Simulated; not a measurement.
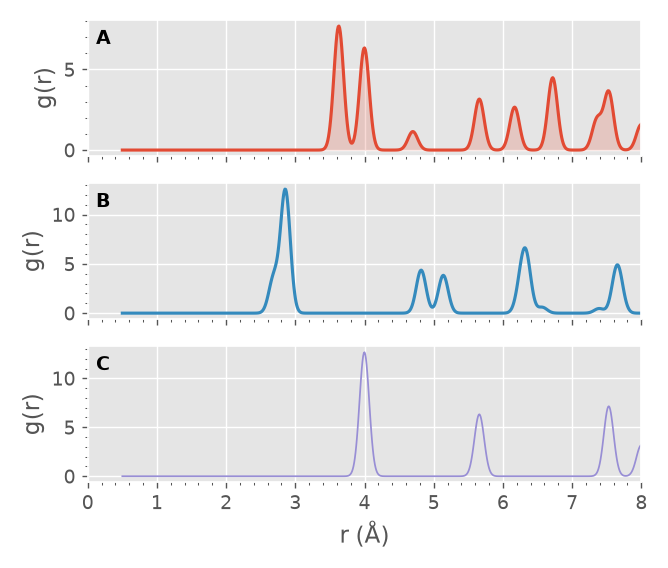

Partial pair correlation functions g(r) computed from the static structure of Rb2HgO2, each distance broadened by a Gaussian of σ = 0.07 Å. Basis of the simulation: the geometry relaxed with DFT, LDA, plane waves, PAW.

```
Rb Hg O
1.0
     4.00025    0.00000    0.00000
     0.00000    4.00025    0.00000
     0.00000    0.00000   13.95978
Rb Hg O
4 2 4
Cartesian
  0.0000 0.0000 4.6292
  2.0001 2.0001 2.3506
  2.0001 2.0001 11.6091
  0.0000 0.0000 9.3305
  0.0000 0.0000 0.0000
  2.0001 2.0001 6.9799
  0.0000 0.0000 1.9421
  2.0001 2.0001 5.0378
  2.0001 2.0001 8.9220
  0.0000 0.0000 12.0177
```

Assign each lettered curve to its atom pair.

Answer. panel A is Rb–Rb (first distance 3.63 Å); panel B is Rb–O (first distance 2.69 Å); panel C is Hg–Hg (first distance 4.00 Å).

Tabulate the first and second shells, merging distances less than 0.12 Å apart and averaging over sites.

Answer.
```
 pair  first shell (Å)  neighbours in it  second shell (Å)  neighbours in the second
Rb–Rb             3.63       4 Rb per Rb              4.00                         4
 Rb–O             2.69        1 O per Rb              2.86                         4
Hg–Hg             4.00       4 Hg per Hg              5.66                         4
```
